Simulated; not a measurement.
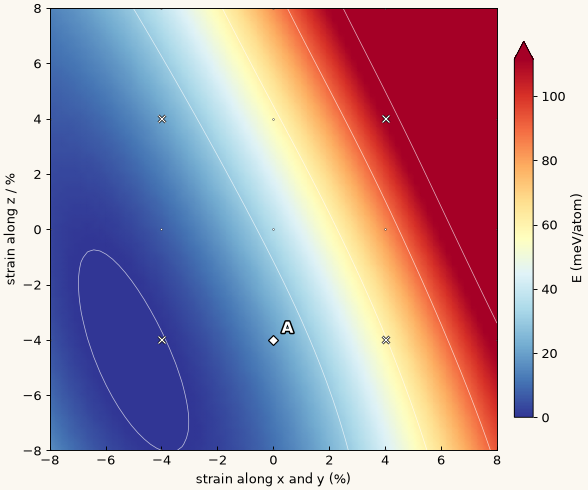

Ba (Im-3m, No. 229; 1 atom in the cell). The cell is strained homogeneously, by one strain along x and y and another along z, with fractional coordinates fixed (x, y and z along the cube axes). Coordinates scanned: (1) strain along x and y; (2) strain along z. Grid: 5 × 5 points. At 4 points there is no value. Points are written as (first, second). All energies are given in meV/atom relative to the lowest grid point. The reference cell is the one listed in the database, not relaxed at this level. The calculation used an electronic-structure code, DFT LDA, scalar-relativistic, plane waves, PAW. Settings: cutoff 420 eV, k-mesh 14×14×14, gaussian smearing 0.15 eV, no spin polarisation.

Drawn: a smooth colour map with a few white contour lines, crosses at grid points without a value, dots at the grid points, one colour for all values above the top of the scale, the point A. Between grid points the surface is interpolated.

Q: Is A at rest? If not, where is it pushed?

A: A, at (0 %, −4 %), is not a stationary point. The computed force is 7.6 meV/atom for each 1 % towards smaller values of strain along x and y and 3.2 meV/atom for each 1 % towards smaller values of strain along z.
